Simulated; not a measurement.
# InSe: a failed or faulty run and its cure

System: InSe (P6₃/mmc, 8 atoms in the cell).
Method of run 1: DFT, PBE, dispersion d3bj, plane waves, PAW, no spin polarisation.

The structure derives from an entry of the Crystallography Open Database. The run did not end well. Text and figures count atoms from 1; the logs count them from 0 in places.

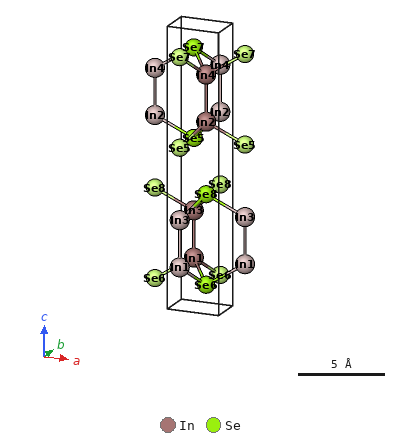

The input geometry (ball-and-stick view of the cell of the calculation, seen slightly off an axis; neighbours outside the cell are drawn fainter; atoms are numbered from 1 in the order of the input). Near neighbours in the crystal (not all of them lie inside the picture): In has 1 In at 2.79 Å and 3 Se at 2.66 Å; Se has 3 In at 2.66 Å.

### Input, run 1
```yaml
crystal:
  lattice:
    - [4.031771486, 0.0, 0.0]
    - [-2.015885743, 3.4916165292, 0.0]
    - [0.0, 0.0, 16.7623717135]
  atoms:
    - { symbol: In, position: [0.3333333333, 0.6666666667, 0.1666581949] }
    - { symbol: In, position: [0.6666666667, 0.3333333333, 0.6666581949] }
    - { symbol: In, position: [0.3333333333, 0.6666666667, 0.3333418051] }
    - { symbol: In, position: [0.6666666667, 0.3333333333, 0.8333418051] }
    - { symbol: Se, position: [0.3333333333, 0.6666666667, 0.5898711344] }
    - { symbol: Se, position: [0.6666666667, 0.3333333333, 0.0898711344] }
    - { symbol: Se, position: [0.3333333333, 0.6666666667, 0.9101288656] }
    - { symbol: Se, position: [0.6666666667, 0.3333333333, 0.4101288656] }
basis:
  ecutwfc: 420
kpoints:
  mp_grid: { grid: [12, 12, 2] }
hamiltonian:
  xc: pbe
  dispersion: d3bj
scf:
  occupations: { method: gaussian, width: 0.03 }
  max_iter: 3
output:
  forces: true
  eigenvalues: true
  stress: true
```

Launched with:
```bash
dft run input.yaml --threads 2 --pin off --max-ram 5120MiB --backend cpu --events-out ev --progress --plain --runs-dir out
```

Hardware: 2 threads of AMD EPYC (Zen 3), 192 GiB of memory available, shared host.

### Output, shortened to warnings, some set-up lines, iterations and results (run 1)
```
Error: did not converge after 3 iterations: dr2 = 2.28e-4 (threshold 1.00e-7), under the density mixer `msr1`, which `scf.mixing.algorithm: auto` chose by the deck's other keys (type `scf.mixing.algorithm: msr1` to keep it); raise `scf.max_iter`, which need not help a stalled SCF, or adjust the mixing (`scf.mixing`) or, under a smearing, its width (`scf.occupations.width`, in either direction: …
Basis set: ecut = 420 eV, 4629 PW (Γ), exchange–correlation on 54×54×240 points (8 copies of the dense FFT grid, shifted against one another)
Symmetry: 24 space group operations
k-points: 38 of 288
Initial density: superposition of atomic densities (neutral atoms: chi_scale 0, normalization atom), corrected by the library's trained network
[...]
SCF iter   1: F=—  HF=-44274.153670 eV  |F-HF|=—  |Δ(HF+E_count)|=         —  Δρ=1.52e-3  dr2=1.37e-2  ethr=1.77e-3  ⟨swp⟩=6.1  Hψ=24514  notcnv=0
SCF iter   2: F=—  HF=-44274.151917 eV  |F-HF|=—  |Δ(HF+E_count)|=   1.75e-3  Δρ=5.74e-4  dr2=7.35e-4  ethr=1.18e-5  ⟨swp⟩=5.3  Hψ=13266  notcnv=0
SCF iter   3: F=—  HF=-44274.152175 eV  |F-HF|=—  |Δ(HF+E_count)|=   2.58e-4  Δρ=3.15e-4  dr2=2.28e-4  ethr=6.33e-7  ⟨swp⟩=4.1  Hψ=9539  notcnv=0
Error: did not converge after 3 iterations: dr2 = 2.28e-4 (threshold 1.00e-7), under the density mixer `msr1`, which `scf.mixing.algorithm: auto` chose by the deck's other keys (type `scf.mixing.algorithm: msr1` to keep it); raise `scf.max_iter`, which need not help a stalled SCF, or adjust the …
```

**What went wrong, and how is the input to be mended?**

The input was spoiled on purpose: too few SCF iterations. The cap is below what the field needs. The run did not converge: “did not converge after 3 iterations: dr2 = 2.28e-4 (threshold 1.00e-7), under the density mixer `msr1`, which `scf.mixing.algorithm: auto` chose by the deck's other keys (type `scf.mixing.algorithm: msr1` to keep it) …” Its last values aren't those of a finished run. Likely cause: The residual was still falling when the limit of 3 iterations cut the run off.

A run of the same system that converges differs from this input as follows (lines with − go, lines with + come):
```diff
-  max_iter: 3
```

### Output, shortened to warnings, some set-up lines, iterations and results (run 2)
```
Basis set: ecut = 420 eV, 4629 PW (Γ), exchange–correlation on 54×54×240 points (8 copies of the dense FFT grid, shifted against one another)
Symmetry: 24 space group operations
k-points: 38 of 288
Initial density: superposition of atomic densities (neutral atoms: chi_scale 0, normalization atom), corrected by the library's trained network
[...]
SCF iter   1: F=—  HF=-44274.156990 eV  |F-HF|=—  |Δ(HF+E_count)|=         —  Δρ=1.54e-3  dr2=1.46e-2  ethr=1.77e-3  ⟨swp⟩=6.2  Hψ=10267  notcnv=0  defer=2
SCF iter   2: F=—  HF=-44274.151935 eV  |F-HF|=—  |Δ(HF+E_count)|=   5.06e-3  Δρ=6.51e-4  dr2=9.09e-4  ethr=1.26e-5  ⟨swp⟩=2.0  Hψ=4673  notcnv=0  defer=287
SCF iter   3: F=—  HF=-44274.152110 eV  |F-HF|=—  |Δ(HF+E_count)|=   1.75e-4  Δρ=3.35e-4  dr2=2.49e-4  ethr=7.84e-7  ⟨swp⟩=3.0  Hψ=4577  notcnv=0  defer=173
SCF iter   4: F=—  HF=-44274.152294 eV  |F-HF|=—  |Δ(HF+E_count)|=   1.84e-4  Δρ=6.71e-5  dr2=1.04e-5  ethr=2.14e-7  ⟨swp⟩=2.0  Hψ=3057  notcnv=0  defer=173
SCF iter   5: F=—  HF=-44274.152371 eV  |F-HF|=—  |Δ(HF+E_count)|=   7.74e-5  Δρ=1.97e-5  dr2=1.63e-6  ethr=8.96e-9  ⟨swp⟩=2.0  Hψ=4577  notcnv=0  defer=173
SCF iter   6: F=—  HF=-44274.152372 eV  |F-HF|=—  |Δ(HF+E_count)|=   1.27e-6  Δρ=7.98e-6  dr2=1.88e-7  ethr=1.40e-9  ⟨swp⟩=2.0  Hψ=4577  notcnv=0  defer=173
SCF iter   7: F=-44274.152373 eV  HF=-44274.152373 eV  |F-HF|=9.18e-9  |Δ(HF+E_count)|=   2.98e-7  Δρ=1.75e-6  dr2=6.52e-9  ethr=8.62e-11  ⟨swp⟩=8.3  Hψ=9273  notcnv=0
SCF 1 converged in 7 iterations: F = -44274.152373 eV  dr2 = 6.52e-9
SCF converged after 7 iterations
Free energy (F): -44274.152373 eV
Harris-Foulkes:  -44274.152373 eV  (|F-HF|=9.18e-9)
Internal energy: -44274.152373 eV  (E = F + TS)
E sigma→0 (E₀):  -44274.152373 eV
Fermi energy:    7.346217 eV
--- Per-component energies (eV) ---
  E_band       = -1835.084411
  E_kinetic    = 1444.749526
  E_local      = -15827.376427  (includes V_loc(G=0)·N_el)
  E_nonlocal   = -914.117286
  E_hartree    = 7294.416506
  E_xc         = -1277.247375
  E_vxc        = -788.725236  (∫ρ·V_xc dr)
  E_paw        = -24265.394457  (= ΣΔE_a)
  E_vpaw       = -338.444590  (= ΣTr[D̂ρ^β])
  E_aug_tail   = -0.002316  (compensation charges beyond the density's cutoff)
  E_ewald      = -10726.805366
  E_disp       = -2.375178  (pairwise vdW)
  E_smearing   = -0.000000  (= −TS)
  E_closure    = -0.000000  (closes the sum)
  Σ components = -44274.152373   (vs F -44274.152373, Δ=0.00e0)
--- Forces (eV/Å), atoms counted from 1 ---
  atom   1  In    -0.00000000    -0.00000000     0.00192803
  atom   2  In    -0.00000000     0.00000000     0.00192803
  atom   3  In    -0.00000000    -0.00000000    -0.00192803
  atom   4  In     0.00000000     0.00000000    -0.00192803
  atom   5  Se     0.00000000    -0.00000000     0.00158395
  atom   6  Se     0.00000000     0.00000000     0.00158395
  atom   7  Se    -0.00000000    -0.00000000    -0.00158395
  atom   8  Se    -0.00000000     0.00000000    -0.00158395
  max |Σ_I F_I| component: 1.85e-17 eV/Å
--- Stress (GPa, compression-positive) ---
        0.000724       0.000000       0.000000
       -0.000000       0.000724      -0.000000
        0.000000      -0.000000      -0.004209
  P = ⅓ Tr σ = -0.0009 GPa (-0.009 kbar)
```

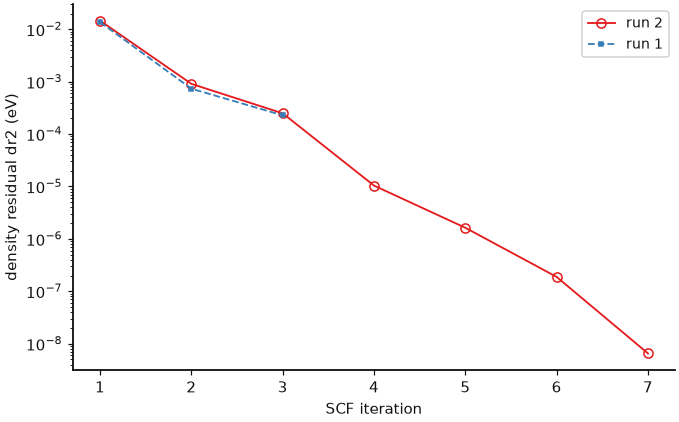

Convergence of the two runs: density residual dr2 against the SCF iteration. Run 2 takes 7 iterations in all, and run 1 stops after 3.

### The two runs side by side

```tsv
quantity	run 1	run 2
outcome	not converged	converged
free energy per atom (eV)	–	−5534.2690
gap on the mesh (eV)	–	0.37
pressure (GPa)	–	0.00
volume per atom (Å³)	–	29.50
largest force (eV/Å)	–	0.002
SCF iterations	–	7
irreducible k-points	–	38
plane waves at Γ	–	4629
wall time (shared host)	23 s	18 s
```
